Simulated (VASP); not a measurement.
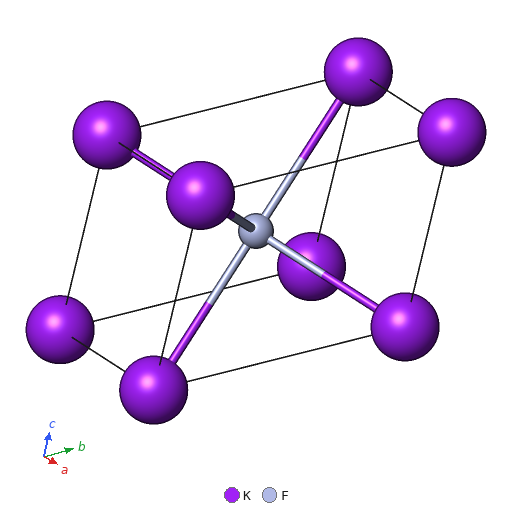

System: KF, space group Fm-3m (No. 225). The picture shows the cell.

Input file:
```
ALGO = Fast ; EDIFF = 1E-8
ENCUT = 600 ; GGA = PS
IBRION = 6 ; ISIF = 3
ISMEAR = 0 ; LASPH = T
LCHARG = F ; LREAL = F
LWAVE = F ; NELM = 80
NFREE = 2 ; NSW = 1
POTIM = 0.015 ; PREC = Accurate
SIGMA = 0.03
```

Launched with:
```bash
cat potpaw_PBE.64/K_sv/POTCAR potpaw_PBE.64/F/POTCAR > POTCAR
cp INCAR.step1 INCAR
mpirun -np 1 vasp_std > vasp.out
cp CONTCAR POSCAR
cp INCAR.step2 INCAR
mpirun -np 1 vasp_std > vasp.out
```

Calculation (VASP 6.6.1): plane-wave DFT, no spin polarisation; elastic constants in Voigt order on the axes of the given cell. Level: PBEsol.

k mesh 10×10×10; occupations Gaussian; smearing width 0.03 eV; potentials VASP PAW PBE potentials, recommended; wave cutoff 600 eV; read at relaxed cell.

The cell shown is the relaxed one, at which the result was read.

What does the calculation give for the Young's modulus as a function of direction in the xy, xz and yz planes?

Over all directions E runs from 35 to 66 GPa, a ratio of 1.88. E is 66 GPa along x, y and z alike, and 35 GPa along the body diagonal x + y + z. The Hill averages are K = 33 GPa and G = 18 GPa; K/G = 1.85.

Stiffness matrix C (GPa), Voigt order:
|  | xx | yy | zz | yz | xz | xy |
| --- | --- | --- | --- | --- | --- | --- |
| xx | 71.2 | 14.4 | 14.4 | 0.0 | 0.0 | 0.0 |
| yy | 14.4 | 71.2 | 14.4 | 0.0 | 0.0 | 0.0 |
| zz | 14.4 | 14.4 | 71.2 | 0.0 | 0.0 | 0.0 |
| yz | 0.0 | 0.0 | 0.0 | 13.3 | 0.0 | 0.0 |
| xz | 0.0 | 0.0 | 0.0 | 0.0 | 13.3 | 0.0 |
| xy | 0.0 | 0.0 | 0.0 | 0.0 | 0.0 | 13.3 |

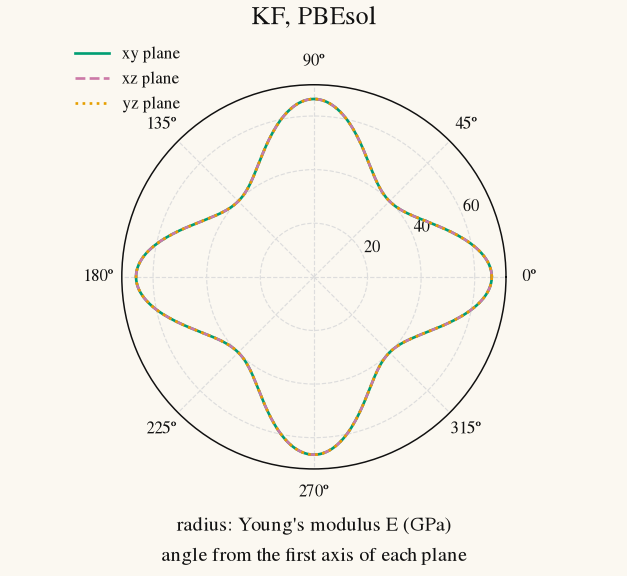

Cost: the PBEsol elastic-constant run behind this (2 atoms in its input) took 20 min of wall time on one MPI rank of Intel Xeon 6975P-C (Granite Rapids). The host was shared with other jobs.
